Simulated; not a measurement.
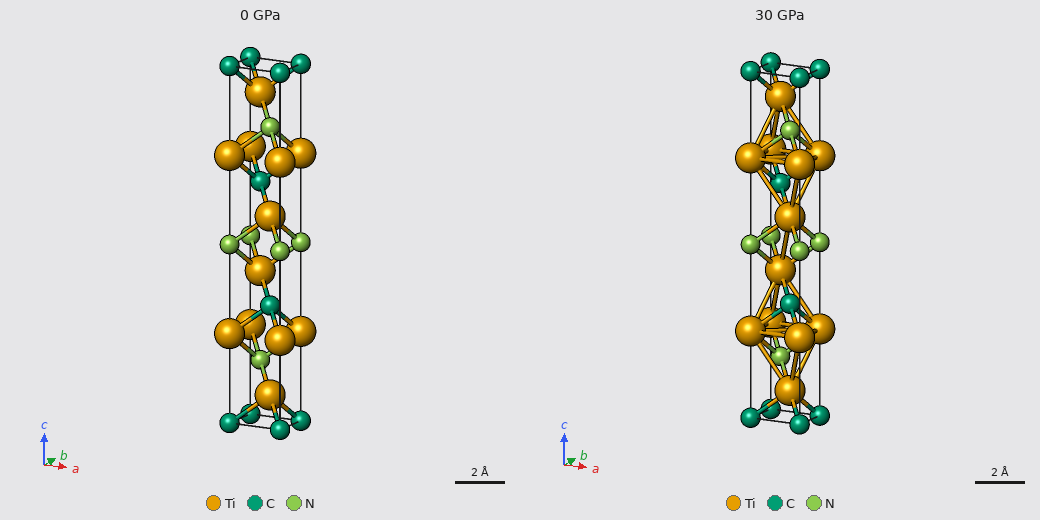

Ti₂CN, space group R-3m (No. 166), relaxed (cell and atoms) under a series of hydrostatic pressures; the conventional cell is drawn at the lowest and the highest, to one scale (sticks follow a distance rule). The start was a structure listed in the Materials Project. It needn't be the stable form of this composition.

Alike in all runs: unnamed code; functional PBEsol; potentials built-in PAW; cutoff 420 eV; k mesh 10 × 10 × 10 on the run's cell of 4 atoms; occupations fermi-dirac, width 0.05 eV; no spin polarisation; no spin-orbit coupling.

```tsv
pressure (GPa)	volume (Å³/atom)	a (Å)	c (Å)
0.0	9.588	3.002	14.740
2.0	9.522	2.995	14.706
5.0	9.426	2.985	14.656
10.0	9.278	2.970	14.579
20.0	?	?	?
30.0	8.780	2.916	14.312
```

Fit a third-order Birch-Murnaghan equation to the rows given and use it to fill in the volume that is left out.

The fit gives V0 = 9.59 Å³/atom, B0 = 284 GPa and B0′ = 4.1, which puts the volume at 20.0 GPa at 9.01 Å³/atom. The run gave volume 9.013 Å³/atom; a 2.941 Å; c 14.438 Å.

Which axis yields most up to 30 GPa?

The axes shrink nearly alike: a −2.9 %, c −2.9 %, against −8.4 % in volume.

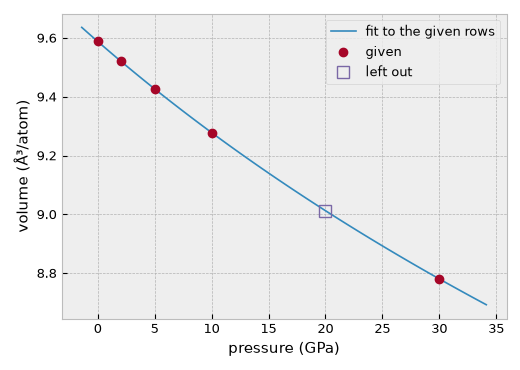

Volume against pressure, with the fit. The structure was kept in its own symmetry, so a change to another phase within this range wouldn't be seen.

Caveat: the plane-wave basis is chosen anew once the cell has moved, so the energies of steps on either side of that aren't comparable; the pressure holds a Pulay correction of +0.4 GPa for the finite cutoff.

Cost: 6 timed runs behind this (PBEsol cell relaxation; inputs of 4 atoms) took 8.3 to 9.1 s of wall time each (median 8.6 s), on 2 threads of AMD EPYC 9R45 (Zen 5). Launch command: `dft run input.yaml --threads 2 --pin off --max-ram 5632MiB --backend cpu --events-out ev --progress --plain --runs-dir out`. The hosts were shared with other jobs. The program was a development build.
